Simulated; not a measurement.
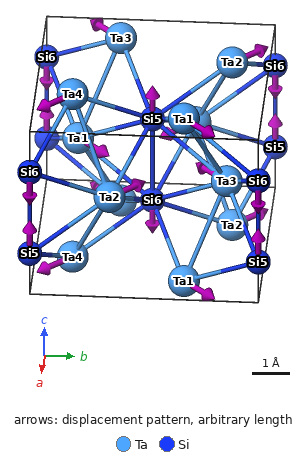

The lowest optical mode of solid Ta2Si, space group I4/mcm (No. 140), at the zone centre. The purple arrows give the relative displacements of the atoms. A ball-and-stick model of the conventional cell (2 times the calculation's cell), seen from a free direction. Lengths and directions refer to the drawn axes.

All numbers below come from an electronic-structure code, DFT PBE, scalar-relativistic, plane waves, PAW. Settings: plane-wave cutoff 420 eV; k-point mesh 10 × 10 × 10; occupations fermi dirac; smearing width 0.15 eV; no spin polarisation.

The frequencies depend somewhat on the k-mesh and the smearing.

Question: Is this crystal at a minimum with respect to the drawn distortion?

Answer: Yes: this softest mode has a real frequency, and so have all others here. That speaks for this wave vector alone: the rest of the zone isn't judged here. This is the A₂g mode at 107 cm⁻¹, the lowest optical level, silent by symmetry (neither infrared- nor Raman-active). Atoms of one kind move against one another, with no net shift of any sublattice; it stretches short Si–Si bonds (2.54 Å); the kinetic energy is shared as Ta 95 %, Si 5 %.

Time and hardware: a run of the PBE phonon calculation behind this took 12 min of wall time on 2 threads of AMD EPYC (Zen 3), with a peak memory of 5 GiB. Command: `dft run input.yaml --threads 2 --pin off --max-ram 7168MiB --backend cpu --events-out ev --progress --plain --runs-dir out`. The host was shared with other jobs. The program was a development build.
